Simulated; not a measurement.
**Single-point calculation of Ni (part 2 of 2)**

Ni (Fm-3m, 1 atom in the cell); DFT HSE06, scalar-relativistic, plane waves, PAW, spin-polarised; cutoff 420 eV, 12×12×12 k-mesh, Gaussian smearing of 0.1 eV, collinear spins. The structure derives from an entry of the Crystallography Open Database.

Geometry of the input (Å; fractional positions):
```
0.0000  1.7592  1.7592
1.7592  0.0000  1.7592
1.7592  1.7592  0.0000
Ni 0.0000  0.0000  0.0000
```

### Output, continued
```
SCF iter   1: F=—  HF=-5837.659430 eV  |F-HF|=—  |Δ(HF+E_count)|=         —  Δρ=8.48e-4 (↑3.73e-4 ↓8.48e-4)  dr2=1.59e-5  dr2_m=3.61e-5  M=0.888 μB ∫|m|=1.199 μB  β_m=0.30  ethr=2.03e-5  ⟨swp⟩=2.4  Hψ=4100  notcnv=0
preconditioner: auto → none  [metal: Δε(μ)=0.033 eV  Ē_g=19.240 eV  σ=0.100 eV  W_gap=0.18  n_scr=0 (ndim 8)  ℏωp=35.6 eV  f_vac=0.000  D(μ)=0.55/eV (n_scr^D=0)]
SCF iter   2: F=—  HF=-5837.659455 eV  |F-HF|=—  |Δ(HF+E_count)|=   2.46e-5  Δρ=4.31e-4 (↑4.14e-4 ↓4.31e-4)  dr2=6.82e-7  dr2_m=1.72e-5  M=0.888 μB ∫|m|=1.199 μB  β_m=0.46  ethr=8.68e-8  ⟨swp⟩=4.0  Hψ=5537  notcnv=0
SCF iter   3: F=—  HF=-5837.659458 eV  |F-HF|=—  |Δ(HF+E_count)|=   3.51e-6  Δρ=2.69e-4 (↑1.16e-4 ↓2.69e-4)  dr2=1.76e-6  dr2_m=3.60e-6  M=0.888 μB ∫|m|=1.199 μB  β_m=0.48  ethr=2.37e-9  ⟨swp⟩=3.5  Hψ=5144  notcnv=0
SCF iter   4: F=—  HF=-5837.659459 eV  |F-HF|=—  |Δ(HF+E_count)|=   4.79e-7  Δρ=1.19e-4 (↑1.98e-5 ↓1.19e-4)  dr2=1.10e-6  dr2_m=3.36e-7  M=0.888 μB ∫|m|=1.199 μB  β_m=0.61  ethr=2.37e-9  ⟨swp⟩=2.8  Hψ=3706  notcnv=0  defer=1
SCF iter   5: F=—  HF=-5837.659458 eV  |F-HF|=—  |Δ(HF+E_count)|=   8.95e-8  Δρ=3.24e-5 (↑3.24e-5 ↓1.40e-5)  dr2=3.80e-8  dr2_m=4.33e-8  M=0.888 μB ∫|m|=1.199 μB  β_m=0.81  ethr=2.37e-9  ⟨swp⟩=3.1  Hψ=4257  notcnv=0
SCF iter   6: F=—  HF=-5837.659459 eV  |F-HF|=—  |Δ(HF+E_count)|=   1.06e-7  Δρ=4.45e-5 (↑1.01e-5 ↓4.45e-5)  dr2=1.69e-7  dr2_m=3.38e-8  M=0.889 μB ∫|m|=1.199 μB  β_m=0.81  ethr=1.64e-10  ⟨swp⟩=3.5  Hψ=5598  notcnv=0
SCF iter   7: F=-5837.659459 eV  HF=-5837.659459 eV  |F-HF|=6.80e-10  |Δ(HF+E_count)|=   3.54e-8  Δρ=4.02e-6 (↑1.07e-6 ↓4.02e-6)  dr2=6.64e-10  dr2_m=3.45e-10  M=0.889 μB ∫|m|=1.200 μB  ethr=1.64e-10  ⟨swp⟩=3.6  Hψ=4622  notcnv=0
SCF 3 converged in 7 iterations: F = -5837.659459 eV  dr2 = 6.64e-10
  Residual-converged pass: ⟨swp⟩=2.5  Hψ=3430  notcnv=0  max |occ|·‖R‖ = 2.4e-6 eV (tolerance 2.4e-6 eV)  dr2=6.72e-10  dr2_m=3.54e-10  dr2_onsite=8.94e-10  max |Δocc| = 1.6e-12
hybrid outer 2: dexx = +6.899e-6 eV, tail = 1.09e-6 eV, Δε = 2.09e-2 eV (about 1.69e-3 eV left of the loop's levels)
Exchange kernel: α = 0.2500, screened, ω = 0.2079 Å⁻¹, Wigner–Seitz truncation, v(0) = 1046.9263 eV·Å³, q-mesh 12×12×12, nearest image of the exchange supercell L = 29.86 Å, pair-density grid 12×12×12, without the augmentation charges, whose exchange is taken in its separable form by FFT convolution over the k-point mesh (sized by the pseudopotential files, 15×15×15 at the most), smooth part of the exact exchange by density-matrix convolution
Frozen-core exchange: fock
SCF iter   1: F=—  HF=-5837.659460 eV  |F-HF|=—  |Δ(HF+E_count)|=         —  Δρ=5.60e-5 (↑3.42e-5 ↓5.60e-5)  dr2=7.28e-8  dr2_m=1.98e-7  M=0.889 μB ∫|m|=1.200 μB  β_m=0.30  ethr=3.02e-8  ⟨swp⟩=2.1  Hψ=4052  notcnv=0
preconditioner: auto → none  [metal: Δε(μ)=0.039 eV  Ē_g=19.244 eV  σ=0.100 eV  W_gap=0.22  n_scr=0 (ndim 8)  ℏωp=35.6 eV  f_vac=0.000  D(μ)=0.55/eV (n_scr^D=0)]
SCF iter   2: F=—  HF=-5837.659461 eV  |F-HF|=—  |Δ(HF+E_count)|=   1.22e-7  Δρ=6.86e-5 (↑5.04e-5 ↓6.86e-5)  dr2=3.90e-8  dr2_m=3.46e-7  M=0.889 μB ∫|m|=1.200 μB  β_m=0.30  ethr=1.60e-10  ⟨swp⟩=3.6  Hψ=4608  notcnv=0
SCF iter   3: F=-5837.659460 eV  HF=-5837.659461 eV  |F-HF|=3.69e-8  |Δ(HF+E_count)|=   7.49e-8  Δρ=1.81e-5 (↑1.81e-5 ↓7.48e-6)  dr2=8.27e-8  dr2_m=3.52e-9  M=0.889 μB ∫|m|=1.200 μB  β_m=0.30  ethr=1.31e-10  ⟨swp⟩=2.8  Hψ=3660  notcnv=0
SCF iter   4: F=—  HF=-5837.659461 eV  |F-HF|=—  |Δ(HF+E_count)|=   1.07e-7  Δρ=4.65e-5 (↑2.53e-5 ↓4.65e-5)  dr2=5.58e-8  dr2_m=1.27e-7  M=0.889 μB ∫|m|=1.200 μB  β_m=0.45  ethr=1.31e-10  ⟨swp⟩=2.9  Hψ=3766  notcnv=0  defer=1  recentre
SCF iter   5: F=—  HF=-5837.659461 eV  |F-HF|=—  |Δ(HF+E_count)|=   2.42e-8  Δρ=5.18e-5 (↑2.37e-5 ↓5.18e-5)  dr2=7.52e-8  dr2_m=1.40e-7  M=0.889 μB ∫|m|=1.200 μB  β_m=0.51  ethr=1.31e-10  ⟨swp⟩=2.0  Hψ=3342  notcnv=0  defer=1
SCF iter   6: F=—  HF=-5837.659461 eV  |F-HF|=—  |Δ(HF+E_count)|=   7.66e-8  Δρ=1.48e-5 (↑1.48e-5 ↓6.80e-6)  dr2=3.08e-8  dr2_m=1.76e-9  M=0.889 μB ∫|m|=1.200 μB  β_m=0.74  ethr=1.31e-10  ⟨swp⟩=3.6  Hψ=4812  notcnv=0
SCF iter   7: F=-5837.659461 eV  HF=-5837.659461 eV  |F-HF|=4.82e-10  |Δ(HF+E_count)|=   2.25e-8  Δρ=2.96e-6 (↑2.96e-6 ↓4.70e-7)  dr2=6.41e-10  dr2_m=2.31e-10  M=0.889 μB ∫|m|=1.200 μB  ethr=1.31e-10  ⟨swp⟩=3.2  Hψ=3886  notcnv=0
SCF 4 converged in 7 iterations: F = -5837.659461 eV  dr2 = 6.41e-10
  Residual-converged pass: ⟨swp⟩=2.9  Hψ=3868  notcnv=0  max |occ|·‖R‖ = 2.4e-6 eV (tolerance 2.4e-6 eV)  dr2=6.76e-10  dr2_m=2.23e-10  dr2_onsite=2.73e-10  max |Δocc| = 5.0e-12
```

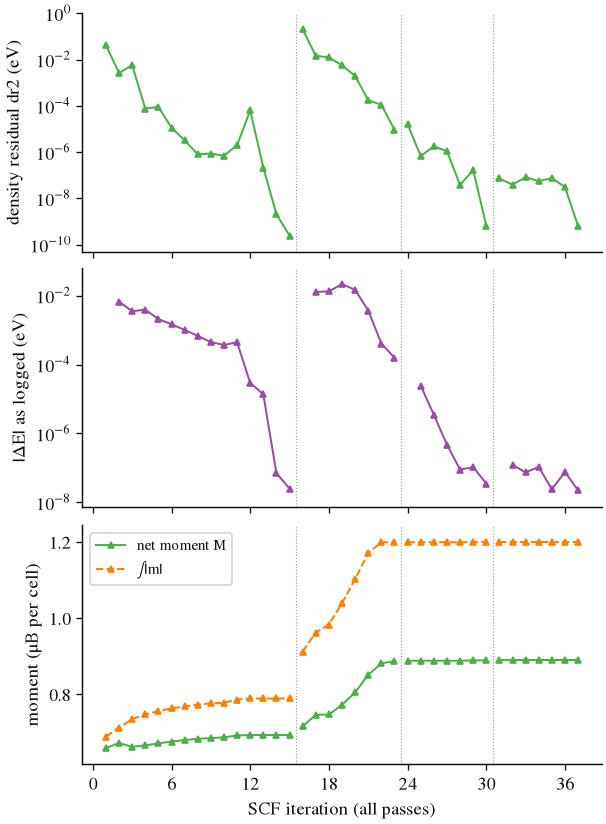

**Figure 1.** Convergence of the self-consistent field: density residual dr2, size of the energy change and magnetic moment against the SCF iteration. The run starts with a semilocal functional; after that each stretch between dotted lines is one SCF of the hybrid functional between two exact rebuilds of the exchange operator by the outer loop. Early passes are stopped at a loose threshold. The passes take 15, 8, 7 and 7 iterations. The net moment goes from 0.7 to 0.9 μB per cell.

```
hybrid outer 3: dexx = +7.177e-7 eV, tail = 6.66e-8 eV, Δε = 2.37e-3 eV (about 3.10e-4 eV left of the loop's levels), ΔF = 5.62e-30 eV/Å (tail 3.05e-30)
at 1 of the mixer's solves, the last at iteration 2, it left a direction of its history that read negative out of its fit and stepped the other way along it
NSCF: frozen V_eff on 26 k-points
this state was not tested for a lower state beside it, because the functional holds exact exchange (a hybrid, or Hartree-Fock), whose exchange loop this test does not read (fock_operator); the stability check (scf.self_checks: high) cannot read this state: a pseudopotential is PAW: the check reads norm-conserving sets alone
hybrid SCF converged: 3 outer / 22 inner (+15 warm-up), last move |dexx| = 7.18e-7 eV, tail = 6.66e-8 eV
Magnetization: 0.8895 μB (9.4447 up, 8.5553 down)
Absolute magnetization: 1.2014 μB (∫|ρ↑−ρ↓|, with the PAW one-centre terms)
Spin contamination: 0.0626 ħ² per cell (⟨S²⟩ above its minimum at these occupations)
Per-site moments (μB) at R_I (Å): [(1.003093892285914, 1.0262744145743117)]
Free energy (F): -5837.659461 eV
Frozen-core exchange: fock
Harris-Foulkes:  -5837.659461 eV  (|F-HF|=4.82e-10)
Internal energy: -5837.656729 eV  (E = F + TS)
E sigma→0 (E₀):  -5837.658095 eV
Entropy (-TS):   -0.002732 eV (-2.732 meV/atom)
Fermi energy:    18.171855 eV
--- Per-component energies (eV) ---
  E_band       = -342.076730
  E_kinetic    = 282.988467
  E_local      = -3447.381728  (includes V_loc(G=0)·N_el)
  E_nonlocal   = 640.561097
  E_hartree    = 1442.898919
  E_xc         = -68.224465
  E_vxc        = -87.072230  (∫ρ·V_xc dr)
  E_exx        = -95.657096  (= α·E_x^exact, valence–valence)
  E_paw        = -1552.871517  (= ΣΔE_a)
  E_vpaw       = -425.654835  (= ΣTr[D̂ρ^β])
  E_aug_tail   = 0.000591  (compensation charges beyond the density's cutoff)
  E_ewald      = -3039.754730
  E_core_change = -0.216269  (= ΣΔE_core)
  E_smearing   = -0.002732  (= −TS)
  E_closure    = 0.000002  (closes the sum)
  Σ components = -5837.659461   (vs F -5837.659461, Δ=-9.09e-13)
--- Forces (eV/Å), atoms counted from 1 ---
  atom   1  Ni    -0.00000000     0.00000000     0.00000000
  max |Σ_I F_I| component: 5.78e-30 eV/Å
--- Stress (GPa, compression-positive) ---
       -1.703696      -0.000000       0.000000
       -0.000000      -1.703696       0.000000
        0.000000      -0.000000      -1.703696
  P = ⅓ Tr σ = -1.7037 GPa (-17.037 kbar)
--- Band table (eV; the first three rows and the last of 144) ---
  k-point 0 ↑: bands = ["-92.3305", "-51.0291", "-51.0291", "-51.0291", "7.8806", "13.2106", "13.2106", "13.2106", "14.6414", "14.6414", "42.7374", "46.8918", "46.8918", "46.8918"]
  k-point 1 ↑: bands = ["-92.3281", "-51.0454", "-51.0318", "-51.0318", "8.1853", "13.1517", "13.2737", "13.2737", "14.6192", "14.6192", "41.6859", "44.4399", "46.2851", "46.2851"]
  k-point 2 ↑: bands = ["-92.3214", "-51.0893", "-51.0389", "-51.0389", "9.0522", "13.0432", "13.4149", "13.4149", "14.5988", "14.5988", "37.7785", "43.5115", "45.3999", "45.3999"]
  k-point 71 ↓: bands = ["-90.5247", "-49.3204", "-49.3204", "-49.2387", "12.8910", "15.1415", "15.1415", "15.6955", "19.3544", "26.8752", "26.8752", "28.7952", "30.1985", "49.5828"]
--- Löwdin populations: 1 site ---
  site symbol       q [e]    m [muB]
     0     Ni     17.7789     0.9724
  spilling = 0.012286 (of n_electrons = 18.000000)
```

### File populations.tsv
```
# site	symbol	l	j	q_up	q_dn
# orbitals = lowdin
# n_electrons = 18.000000
# spilling = 0.012286
0	Ni	0_3S	-	0.997965	0.998078
0	Ni	0_4S	-	0.472591	0.498755
0	Ni	1_3P	-	2.999079	2.999035
0	Ni	2_3D	-	4.905990	3.907364
```

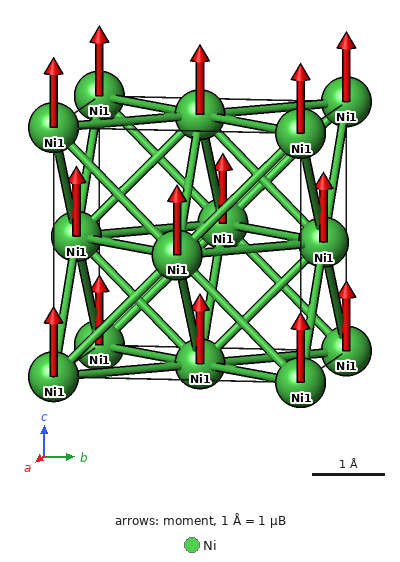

**Figure 2.** Magnetic moments of the sites as red arrows (ball-and-stick view of the cell 4 times as large as that of the calculation, set on its symmetry axes, seen slightly off an axis; atoms are numbered from 1 in the order of the input); small moments hardly show. The run is collinear, so the axis drawn is arbitrary. Site moments: Ni1 (1.00 μB). They are counted near the atoms and needn't add up to the moment of the cell.

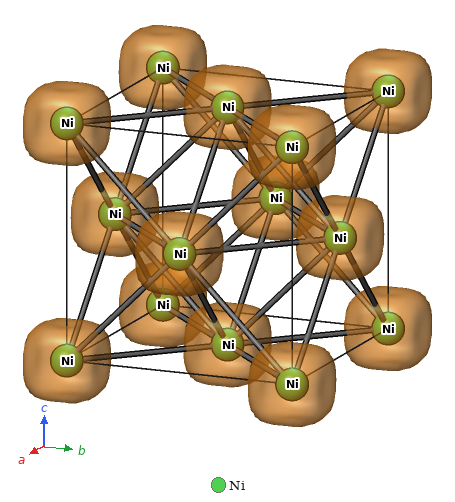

**Figure 3.** Isosurface of the spin density (up minus down) at +0.2 e/Å³ (orange), seen slightly off an axis. Sticks mark near contacts. The outline is the cell set on symmetry axes. The cell of the calculation (1 atoms) carries 0.9 μB net. Core electrons are frozen (PAW), so the fields are smoothed inside the atomic spheres.

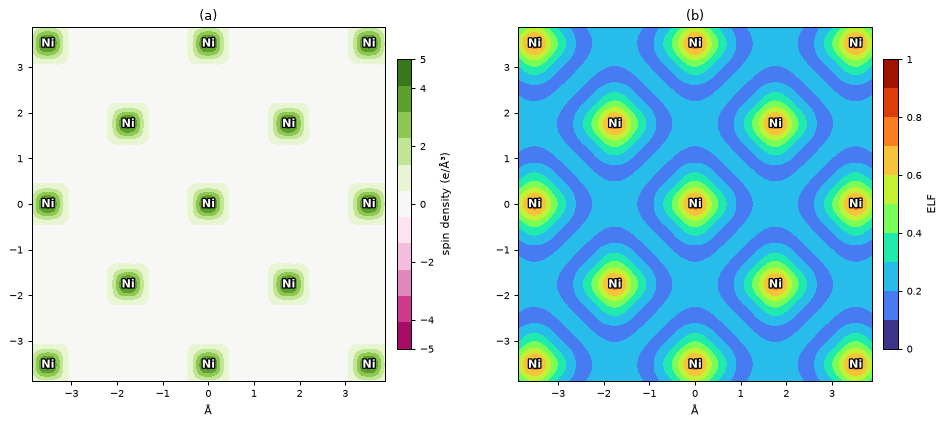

**Figure 4.** (a) spin density; (b) ELF on the (100) plane of the conventional cell. Ni–Ni (2.49 Å): the ELF is about 0.25 at the midpoint; no shared electron pair. The strong features right at Ni lie inside the PAW spheres (semicore, d or f shells) and say nothing about bonding. The cell of the calculation (1 atoms) carries 0.9 μB net.

### Key numbers

| quantity | value |
| --- | --- |
| outcome | converged |
| space group (tolerance 0.01 Å) | Fm-3m (225) |
| electrons treated | 18 |
| free energy | −5837.6595 eV |
| Fermi energy | 18.172 eV |
| gap on the k-point mesh | none (metallic) |
| net moment of the cell | 0.89 μB |
| integrated absolute moment | 1.20 μB |
| pressure | −1.70 GPa |
| largest force (length of the vector) | under 0.001 eV/Å |
| wall time | 6.4 min (CPU time 13 min) |
| peak memory | 1.7 GiB |

### Notes

The electronic state found may not be the lowest one. The program warns: the state was not tested for a lower one; the exchange loop's threshold is looser than advised for the stress; the SCF threshold is looser than advised for the printed stress.

Hardware: 2 threads of Arm Neoverse V2. The host was shared, and the program was a development build.
